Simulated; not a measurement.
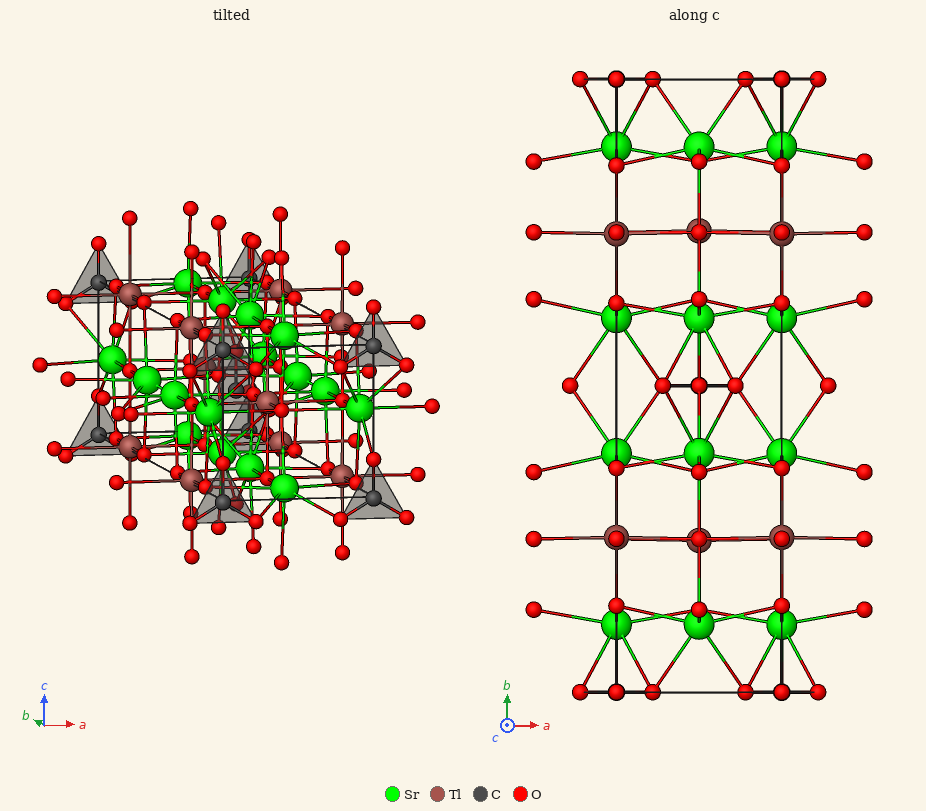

Shown here is a polyhedral view of the crystal, taken slightly off an axis and along the c axis. One conventional unit cell is framed, with atoms on its boundary repeated. Some atoms of the next cells are drawn as well.

Sr4Tl2CO9, space group Imm2 (No. 44), a = 5.047 Å, b = 18.715 Å, c = 5.022 Å, α = 90.00°, β = 90.00°, γ = 90.00°. Starting structure: a structure listed in the Materials Project. Earlier steps of the study may have refined or changed the cell and positions. The program was used for an electronic-structure calculation on it.

This one geometry was computed with an electronic-structure code (DFT, plane waves, PAW) at five levels of theory: HSE06, PBE with spin-orbit coupling, PBE, PBE0 and r2SCAN. It was relaxed beforehand with r2SCAN.

Which level gives the highest pressure at this volume, and what does that say about its equilibrium volume?

Answer. Highest: PBE with spin-orbit coupling (3.3 GPa) and PBE (3.5 GPa), which points to the largest equilibrium volume. Lowest, with the smallest volume: HSE06 (-0.9 GPa) and PBE0 (-1.0 GPa). Levels within 0.5 GPa of each other can't be told apart.

How does the band gap change with the level of theory?

Answer. PBE with spin-orbit coupling: a gap of 1.45 eV, indirect; PBE: a gap of 1.46 eV, indirect; r2SCAN: a gap of 1.75 eV, indirect; HSE06: a gap of 2.51 eV, indirect; PBE0: a gap of 3.22 eV, indirect.

Collect the results in a table.

Answer.
| level | cutoff (eV) | k-mesh of the run's cell | gap (eV) | pressure (GPa) |
| --- | --- | --- | --- | --- |
| HSE06 | 420 | 4×4×4 | 2.51 | -0.9 |
| PBE with spin-orbit coupling | 420 | 8×8×8 | 1.45 | 3.3 |
| PBE | 420 | 8×8×8 | 1.46 | 3.5 |
| PBE0 | 420 | 4×4×4 | 3.22 | -1.0 |
| r2SCAN | 500 | 8×8×8 | 1.75 | 0.0 |

Gaps are taken on the k-mesh, the band path or extra points of each run.

Cost: 5 timed runs behind this (inputs of 16 atoms) needed 26 s to 2.7 min of wall time each (median 58 s), on one NVIDIA H100 GPU, with 2 threads of AMD EPYC 7R13 (Zen 3). Among them: r2SCAN single point, 26 s; PBE band structure, 58 s; PBE0 single point, 2.2 min; HSE06 single point, 2.7 min. Each time covers all that its run computed. The hosts were shared with other jobs. The program was a development build.
